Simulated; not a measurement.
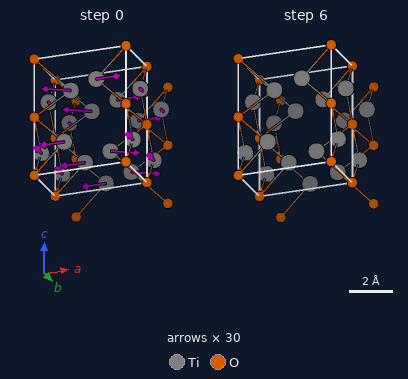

The structure of a crystal of Ti$_{3}$O (set up in P6_3/mcm) before (left) and after (right) a relaxation, at one scale. The purple arrows give the displacements (the part carried along by the change of the cell is left out), 30 times their true length.

Style: ball-and-stick. Shown: the cell of the calculation, repeated 1 × 2 × 1 with one cell outlined, from a free direction.

Theory: DFT r2SCAN+U, scalar-relativistic, plane waves, PAW. (plane-wave cutoff 500 eV; k-point mesh 6 × 6 × 6; occupations gaussian; smearing width 0.1 eV; U Ti 4.0 eV; collinear spin; cell and atoms relaxed; force threshold 0.005 eV/Å; at most 80 steps)

Summarise the run.

Answer. The energy falls by 78.7 meV per cell of the calculation in 4 accepted moves (6 points after the start). Largest force component: 0.48 eV/Å at the start, 0.0017 eV/Å at the end. The pressure goes from 0.27 to 0.02 GPa. The line search rejected the trial step at point 1 of the run, counted from 0. The SCF was repeated once at an unchanged geometry on a basis and grid sized afresh for the cell, which shifted the energy by 3.4 meV per cell of the calculation at most. The largest moves relative to the cell, 0.051 Å, are those of Ti atoms. O stays in place. The volume changes by +3.2 %, with a = b 5.616 → 5.690 Å (+1.3 %), c 5.531 → 5.560 Å (+0.5 %). Near-neighbour distances that change, for instance: Ti–Ti 3.158 → 3.110 Å, O–Ti 2.288 → 2.271 Å. The space group stays P6_3/mcm (No. 193). The run may lie on a higher electronic state than the lowest, so the end point isn't shown to be the ground-state structure. Cost: 4.7 min on 2 threads of Intel(R) Xeon(R) Platinum 8488C (Sapphire Rapids) (shared host), peak memory 1.5 GiB.
